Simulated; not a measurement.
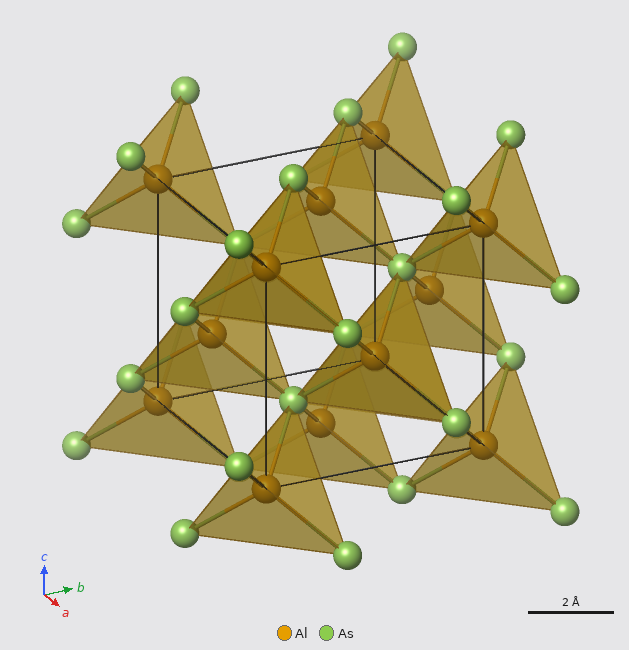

The crystal in a polyhedral representation, seen from a general direction. One conventional unit cell is framed, with atoms on its boundary repeated. A few atoms beyond the faces are included.

- It has the composition AlAs.
- It is face-centred cubic, space group F-43m (No. 216).
- In terms of structure types, this is zinc blende (sphalerite type).
- Counting shared atoms by their share gives 4 Al, 4 As, or 8 atoms.
- The polyhedra are AlAs4 tetrahedra; they share corners.
- Al is coordinated by four As in a tetrahedral arrangement at about 2.5 Å. Each As atom has four Al in a tetrahedral arrangement at about 2.5 Å around it.
- The bonds build a three-dimensional framework.

The cell started as a structure as deposited in the Crystallography Open Database. Earlier steps of the study may have refined or changed the cell and positions. It was run through an electronic-structure code as a DFT input.

Time and hardware: the run behind this (2 atoms in its input, 2 SCF iterations) took 5.4 s of wall time on one thread of Intel Xeon Platinum 8259CL (Skylake/Cascade Lake), with a peak memory of 0.44 GiB. The host was shared with other jobs. The program was a development build.
